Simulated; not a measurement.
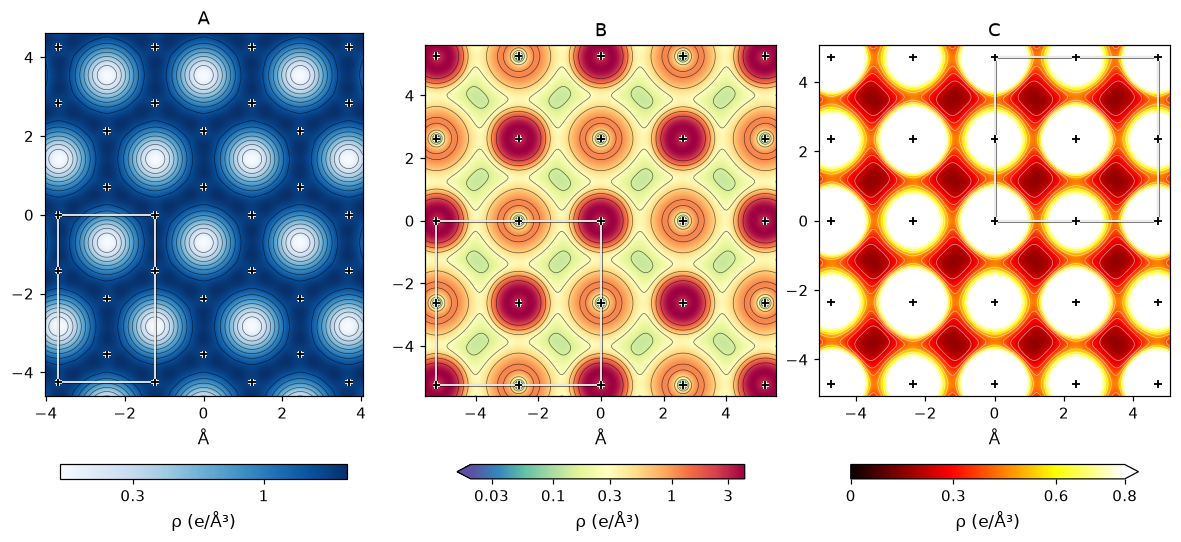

The valence pseudo-density of 3 systems, each on a plane through atoms (crosses mark nuclei in the plane).

These are results of DFT PBE, scalar-relativistic, plane waves, PAW, not measurements.

System 1: ZrC, the (100) plane of the conventional cell. Space group Fm-3m.

System 2: ZrS, the (010) plane of the conventional cell. Space group Fm-3m.

```cif
data_structure
_symmetry_space_group_name_H-M 'P 1'
_symmetry_Int_Tables_number 1
_cell_length_a 5.2500
_cell_length_b 5.2500
_cell_length_c 5.2500
_cell_angle_alpha 90.000
_cell_angle_beta 90.000
_cell_angle_gamma 90.000
_cell_volume 144.70
loop_
_atom_site_label
_atom_site_type_symbol
_atom_site_fract_x
_atom_site_fract_y
_atom_site_fract_z
_atom_site_occupancy
Zr1 Zr 0.00000 0.00000 0.00000 1
Zr2 Zr 0.50000 0.50000 0.00000 1
Zr3 Zr 0.50000 0.00000 0.50000 1
Zr4 Zr 0.00000 0.50000 0.50000 1
S1 S 0.50000 0.00000 0.00000 1
S2 S 0.00000 0.50000 0.00000 1
S3 S 0.00000 0.00000 0.50000 1
S4 S 0.50000 0.50000 0.50000 1
```

System 3: C, the (001) plane of the conventional cell. Space group Cmme; a structure from a database of computed crystals, not necessarily the ambient phase; computed pressure about 4 GPa in this cell.

Which map belongs to which system?

Answer. Panel A is system 3, C: the plane holds C. C–C (1.42 Å): the density is about 2 e/Å³ at the midpoint. Panel B is system 2, ZrS: the plane holds Zr and S. Zr–S (2.62 Å): ρ at the midpoint is about 0.34 e/Å³. Panel C is system 1, ZrC: the plane holds Zr and C. Zr–C (2.35 Å): the density is about 0.45 e/Å³ at the midpoint.

Wall times: PBE cell relaxation (2 atoms), 7.3 s on 2 threads; PBE single point (2 runs, 2 to 4 atoms), 4.4 to 20 s each on one thread. They ran on Arm Neoverse V1 or Arm Neoverse V2. Launch command of the longest: `dft run input.yaml --threads 1 --pin off --max-ram 2560MiB --backend cpu --events-out ev --progress --plain --runs-dir out`. Each time covers all that its run computed. The hosts were shared with other jobs. The program was a development build.
